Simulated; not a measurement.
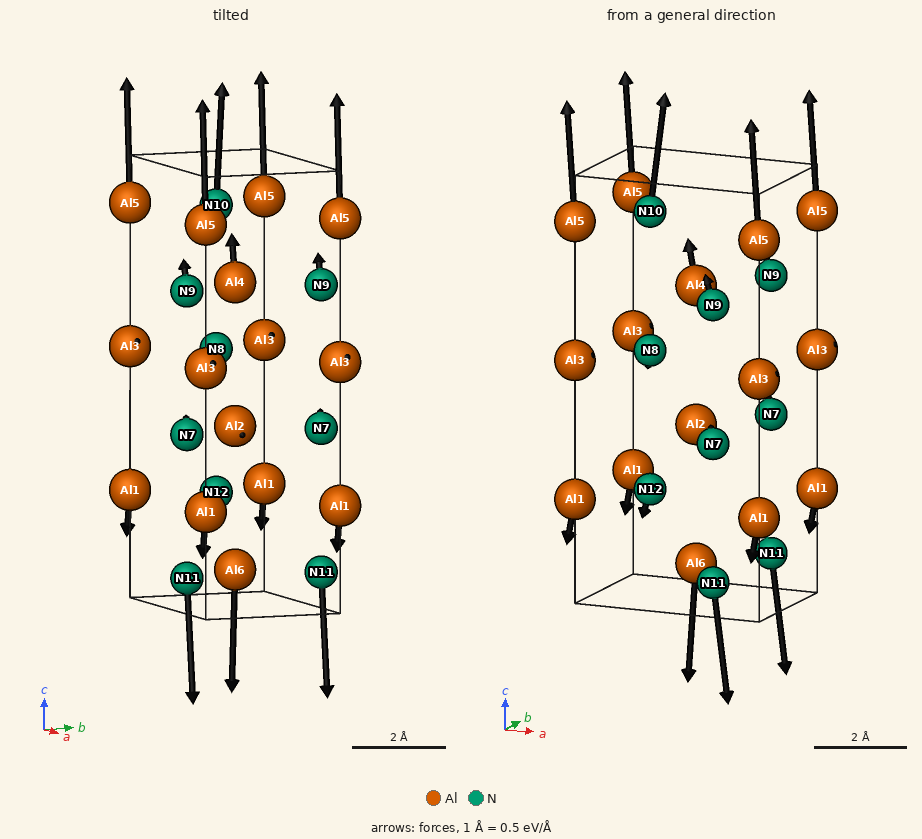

Shown here is a spheres-only view of the crystal, taken slightly off an axis and from a general direction. The box is the simulation cell; atoms on or close to its faces, edges and corners are drawn wherever they repeat. The arrows are the computed forces on the atoms.

System: AlN. Method used: unnamed code, DFT PBE, scalar-relativistic, plane waves, PAW. It ran with E_cut = 420 eV, 5×7×3 k-mesh, Gaussian smearing of 0.05 eV, no spin polarisation.

**Is the structure at a minimum of the energy?**

No. The atoms still feel forces of up to about 1.2 eV/Å, far above a usual threshold of 0.01 to 0.03 eV/Å.

It goes back to a structure listed in the Materials Project. The crystal was then opened or pressed together across a cut. It went into a calculation with the program.

Run time: the PBE single point behind this (12 atoms in its input) took 4.4 s on 2 threads of Arm Neoverse V2, with a peak memory of 0.36 GiB. The host was shared, and the program was a development build.
